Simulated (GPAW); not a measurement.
# ZrPRu (P-62m) in GPAW: equation of state with LDA

Aim: the equation of state of ZrPRu with LDA.

All numbers are computed with GPAW 26.7.0; they aren't measurements. Logs are shortened: lines on timing, memory, paths and dates and some standing lists are left out, and cuts for length are marked. The log counts tension as positive stress, the text compression.

## Step 1: Starting point

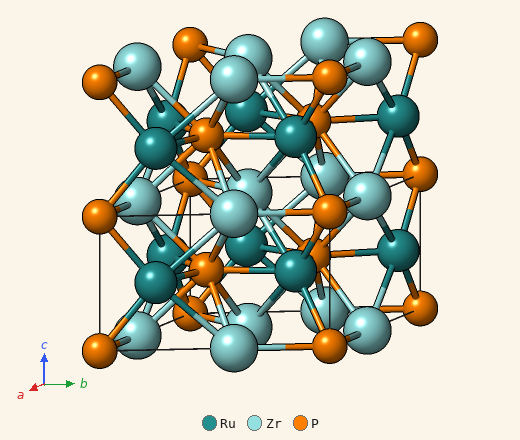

The structure, seen slightly off an axis (ruthenium teal, zirconium light teal, phosphorus orange).

The cell is a database's computed one.

## Step 2: Equation of state, LDA

run.py reads:

```python
from ase import Atoms
from ase.eos import EquationOfState
from ase.io import Trajectory
from ase.units import GPa
from gpaw import GPAW, PW

atoms = Atoms(['Ru', 'Ru', 'Ru', 'Zr', 'Zr', 'Zr', 'P', 'P', 'P'],
              cell=[[6.4543810399, 0.0, 0.0],
                    [-3.22719052, 5.5896579463, 0.0],
                    [0.0, 0.0, 3.80104855]],
              scaled_positions=[[0.0, 0.24439269, 0.5],
                                [0.24439269, 0.0, 0.5],
                                [0.75560731, 0.75560731, 0.5],
                                [0.0, 0.58407478, 0.0],
                                [0.58407478, 0.0, 0.0],
                                [0.41592522, 0.41592522, 0.0],
                                [0.0, 0.0, 0.0],
                                [0.3333333333, 0.6666666667, 0.5],
                                [0.6666666667, 0.3333333333, 0.5]],
              pbc=True)

traj = Trajectory('eos.traj', 'w')
volumes, energies = [], []
for x in [0.94, 0.96, 0.98, 1.0, 1.02, 1.04, 1.06]:
    a = atoms.copy()
    a.set_cell(atoms.cell * x**(1 / 3), scale_atoms=True)
    calc = GPAW(mode=PW(600),
                xc='LDA',
                kpts={'size': (3, 3, 5), 'gamma': True},
                occupations={'name': 'fermi-dirac', 'width': 0.05},
                nbands=84,
                convergence={'density': 1e-05, 'energy': 1e-05},
                maxiter=150,
                txt=f'eos-{x:.2f}.txt')
    a.calc = calc
    energies.append(a.get_potential_energy(force_consistent=True))
    volumes.append(a.get_volume())
    p = -a.get_stress()[:3].mean() / GPa
    calc.write(f'eos-{x:.2f}.gpw')
    traj.write(a)
    print(f'{x:.2f} {volumes[-1]:10.4f} A^3 {energies[-1]:14.6f} eV {p:9.3f} GPa', flush=True)

v0, e0, B = EquationOfState(volumes, energies, eos='birchmurnaghan').fit()
print(f'V0 = {v0:.4f} A^3, E0 = {e0:.6f} eV, B0 = {B / GPa:.2f} GPa')
```

Potentials or basis: the program's PAW data sets (release 1.2.1) made for this functional, pw.

Launch:

```sh
$ OMP_NUM_THREADS=1 python run.py
```

Output:

```text
__  _  _
 | _ |_)|_||  |
 |__||  | ||/\| - 26.7.0

Input parameters:
  mode=PW(ecut=600.0),
  convergence={'density': 1e-05, 'energy': 1e-05},
  kpts=MonkhorstPack(size=(3, 3, 5), gamma=True),
  maxiter=150,
  nbands=84,
  occupations=Occupations(name='fermi-dirac', width=0.05),
  xc=XC(name='LDA')

Diagonalizing LCAO Hamiltonian
Converting LCAO to pw mode

              P     Ru
          Ru        P
         Zr    Ru
                Zr
            P       Zr

Atoms  # Å, Bohr magnetons
|   | symbol |         x |        y |        z |    initial magnetic moments |
|---|--------|-----------|----------|----------|-----------------------------|
| 0 |     Ru | -0.772601 | 1.338185 | 1.861727 | ( 0.0000,  0.0000,  0.0000) |
| 1 |     Ru |  1.545203 | 0.000000 | 1.861727 | ( 0.0000,  0.0000,  0.0000) |
| 2 |     Ru |  2.388710 | 4.137367 | 1.861727 | ( 0.0000,  0.0000,  0.0000) |
| 3 |     Zr | -1.846442 | 3.198131 | 0.000000 | ( 0.0000,  0.0000,  0.0000) |
| 4 |     Zr |  3.692884 | 0.000000 | 0.000000 | ( 0.0000,  0.0000,  0.0000) |
| 5 |     Zr |  1.314869 | 2.277420 | 0.000000 | ( 0.0000,  0.0000,  0.0000) |
| 6 |      P |  0.000000 | 0.000000 | 0.000000 | ( 0.0000,  0.0000,  0.0000) |
| 7 |      P | -0.000000 | 3.650368 | 1.861727 | ( 0.0000,  0.0000,  0.0000) |
| 8 |      P |  3.161311 | 1.825184 | 1.861727 | ( 0.0000,  0.0000,  0.0000) |

Unit cell  # Å
| periodic |         x |        y |        z |  lengths |     angles |
|----------|-----------|----------|----------|----------|------------|
|      yes |  6.322622 | 0.000000 | 0.000000 | 6.322622 |  90.000000 |
|      yes | -3.161311 | 5.475551 | 0.000000 | 6.322622 |  90.000000 |
|      yes |  0.000000 | 0.000000 | 3.723454 | 3.723454 | 120.000000 |

Number of symmetries: 12
Symmetry operations  # r_c * U_cc + t_c -> r_c
|    | kind |            matrix            |
|----|------|------------------------------|
|  0 |  E   |  1, 0, 0,  0, 1, 0,  0, 0, 1 |
|  1 |  σ   |  1, 0, 0,  0, 1, 0,  0, 0,-1 |
|  2 |  σ   |  1, 0, 0, -1,-1, 0,  0, 0, 1 |
|  3 |  C2  |  1, 0, 0, -1,-1, 0,  0, 0,-1 |
|  4 |  σ   |  0, 1, 0,  1, 0, 0,  0, 0, 1 |
|  5 |  C2  |  0, 1, 0,  1, 0, 0,  0, 0,-1 |
|  6 |  C3  |  0, 1, 0, -1,-1, 0,  0, 0, 1 |
|  7 |  S3  |  0, 1, 0, -1,-1, 0,  0, 0,-1 |
|  8 |  C3  | -1,-1, 0,  1, 0, 0,  0, 0, 1 |
|  9 |  S3  | -1,-1, 0,  1, 0, 0,  0, 0,-1 |
| 10 |  σ   | -1,-1, 0,  0, 1, 0,  0, 0, 1 |
| 11 |  C2  | -1,-1, 0,  0, 1, 0,  0, 0,-1 |

BZ-sampling:
  Number of BZ points: 45
  Number of IBZ points: 9

  Monkhorst-Pack size: [3, 3, 5]
  Monkhorst-Pack shift: [0, 0, 0]

K-points  # in reciprocal-cell coordinates
|   |                                coordinates |     weight |
|---|--------------------------------------------|------------|
| 0 | (  0.00000000,   0.00000000,   0.00000000) | 0.02222222 |
| 1 | (  0.00000000,   0.00000000,   0.20000000) | 0.04444444 |
| 2 | (  0.00000000,   0.00000000,   0.40000000) | 0.04444444 |
| 3 | (  0.33333333,   0.00000000,   0.00000000) | 0.13333333 |
| 4 | (  0.33333333,   0.00000000,   0.20000000) | 0.26666667 |
| 5 | (  0.33333333,   0.00000000,   0.40000000) | 0.26666667 |
| 6 | (  0.33333333,   0.33333333,   0.00000000) | 0.04444444 |
| 7 | (  0.33333333,   0.33333333,   0.20000000) | 0.08888889 |
| 8 | (  0.33333333,   0.33333333,   0.40000000) | 0.08888889 |

Plane wave coefficients: 4347
Cutoff: 600.0 eV

Spin-components: 1 (collinear spins)
Bands:           84
Projectors:      51
Spin-degeneracy: 2
Datatype:        complex128

Parallelization:
  kpt:    1
  domain: 1
  band:   1

Density:
  Valence electrons: 99.0
  Components: 1
  Grid points: [36 36 24]
  Charge: 0.0  # |e|

Potential:
  Grid points: [36 36 24]

species:
  Ru:
    name:    Ruthenium
    Z:       44.0
    valence: 16
    core:    28
    charge:  0.0  # [|e|]
    compensation charges:
      type: gauss
      rc: 0.39  # [Å]
      lmax: 2
    cutoffs:
      filter: 2.16  # [Å]
      core: 1.30  # [Å]
    projectors
    | kind |    occ | energy [eV] | rcut [Å] |
    |------|--------|-------------|----------|
    |   4s |  2.000 |     -76.385 |    1.281 |
    |   5s |  1.000 |      -4.507 |    1.281 |
    |   4p |  6.000 |     -46.536 |    1.286 |
    |   5p |  0.000 |      -1.033 |    1.286 |
    |   4d |  7.000 |      -5.402 |    1.254 |
    |    d |        |      21.810 |    1.254 |

    Using partial waves for Ru as LCAO basis

  Zr:
    name:    Zirconium
    Z:       40.0
    valence: 12
    core:    28
    charge:  0.0  # [|e|]
    compensation charges:
      type: gauss
      rc: 0.40  # [Å]
      lmax: 2
    cutoffs:
      filter: 2.39  # [Å]
      core: 1.59  # [Å]
    projectors
    | kind |    occ | energy [eV] | rcut [Å] |
    |------|--------|-------------|----------|
    |   4s |  2.000 |     -54.491 |    1.323 |
    |   5s |  2.000 |      -4.587 |    1.323 |
    |   4p |  6.000 |     -32.510 |    1.334 |
    |   5p |  0.000 |      -1.548 |    1.334 |
    |   4d |  2.000 |      -3.736 |    1.244 |
    |    d |        |      23.475 |    1.244 |

    Using partial waves for Zr as LCAO basis

  P:
    name:    Phosphorus
    Z:       15.0
    valence: 5
    core:    10
    charge:  0.0  # [|e|]
    compensation charges:
      type: gauss
      rc: 0.30  # [Å]
      lmax: 2
    cutoffs:
      filter: 1.69  # [Å]
      core: 1.81  # [Å]
    projectors
    | kind |    occ | energy [eV] | rcut [Å] |
    |------|--------|-------------|----------|
    |   3s |  2.000 |     -14.015 |    0.953 |
    |   3p |  3.000 |      -5.596 |    0.953 |
    |    s |        |      13.197 |    0.953 |
    |    p |        |      21.615 |    0.953 |
    |    d |        |       0.000 |    0.953 |

    Using partial waves for P as LCAO basis

Reference energy: -690547.750375  # eV

eigensolver:
  PPCG
  Converge bands: occupied
  niter=2

density mixing:
  MSR1-Mixer
  Pratt-step length: 0.05
  Maximum mixing coefficient: 0.75
  Old densities: 10
  SVD Regularization: 0.005
  Good broyden scale: 1.0
  Trust region scale: 1.0
  Backstep threshold: 4.0
  History deletion threshold: 6.0
  Fourier metric: weight=20.0, sigma=0.015

occupation numbers:
  Fermi-Dirac:
    width: 0.0500  # eV

poisson solver:
  ecut: 4800.0  # eV

xc functional:
  name: None

convergence criteria:
- Maximum integral of absolute [dens]ity change: 1e-05 electrons / valence electron
- Maximum [total energy] change in last 3 cyles: 1e-05 eV / valence electron
- Maximum integral of absolute [eigenst]ate change: 4e-08 eV^2 / valence electron
maximum number of iterations: 150

SCF iterations
|iter     | |      energy | eigst |  dens |
|---------|-|-------------|-------|-------|
|iter:   1| |  -89.414425 | +0.75 |       |
|iter:   2| |  -88.990916 | -0.70 | -1.18 |
|iter:   3| |  -86.754958 | -0.98 | -1.22 |
|iter:   4| |  -86.537804 | -2.09 | -1.69 |
|iter:   5| |  -86.518083 | -2.47 | -1.92 |
|iter:   6| |  -86.505257 | -3.13 | -2.23 |
|iter:   7| |  -86.505479 | -3.97 | -2.65 |
|iter:   8| |  -86.505398c| -4.75 | -3.21 |
|iter:   9| |  -86.505356c| -5.92 | -3.74 |
|iter:  10| |  -86.505362c| -7.05 | -4.24 |
|iter:  11| |  -86.505362c| -7.60c| -5.12c|

Converged in 11 steps
Energy contributions relative to reference atoms: (reference = -690547.750375)

Energy contributions:
  Kinetic:          63.678894
  Coulomb:         -62.625985
  Zero:              0.078987
  External:          0.000000
  Xc:              -87.610554
  Entropy:          -0.053406
  Spinorbit:         0.000000
  ----------------------------
  Free energy:     -86.532065
  Extrapolated:    -86.505362

dipole moment: (-31.088995, -53.847719, -50.792247)  # |e|*Ang

Fermi level: 12.945
Eigenvalues  # (at kpt = [0.000, 0.000, 0.000])
| band index |      eig [eV] | occ [0-2] |
|------------|---------------|-----------|
|          0 |       -59.574 |     2.000 |
|        ... |               |           |
|         41 |        10.566 |     2.000 |
|         42 |        10.566 |     2.000 |
|         43 |        10.707 |     2.000 |
|         44 |        10.802 |     2.000 |
|         45 |        10.802 |     2.000 |
|         46 |        12.401 |     2.000 |
[... 8 lines left out ...]
|         55 |        14.483 |     0.000 |
|         56 |        15.299 |     0.000 |
|        ... |               |           |
|         83 |        27.142 |     0.000 |

No gap
No difference between direct/indirect transitions

Stress tensor  # eV/Ang^3
|         x |         y |         z |
|-----------|-----------|-----------|
| -0.032966 | -0.000000 |  0.000000 |
| -0.000000 | -0.032966 |  0.000000 |
|  0.000000 |  0.000000 | -0.031728 |

# Writing to eos-0.94.gpw (mode='')
```

Run time: 10 min. Hardware: 1 thread of Arm Neoverse V2, shared host; peak memory 0.52 GiB.

Results:

```yaml
Equilibrium_volume: 14.63 Å³/atom
Bulk_modulus_at_fixed_shape_and_positions: 240 GPa
Pressure_derivative_of_the_bulk_modulus: 4.5
```

Energy against volume, from the lowest point:
| volume (Å³/atom) | energy (meV/atom) |
| --- | --- |
| 14.323 | 5.17 |
| 14.628 | 0.00 |
| 14.932 | 4.33 |
| 15.237 | 17.21 |
| 15.542 | 37.65 |
| 15.847 | 64.84 |
| 16.151 | 98.05 |

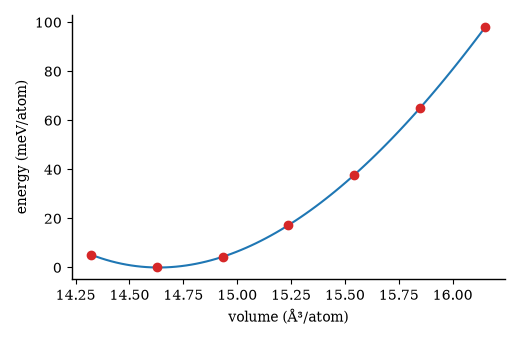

The points and the Birch-Murnaghan fit.

Caveat: the k mesh is coarse (spacing up to 0.37 Å⁻¹), so the values aren't converged; the cell was scaled at fixed shape and fractional positions, which overstates the stiffness of a crystal with free parameters, most of all of layers and chains.
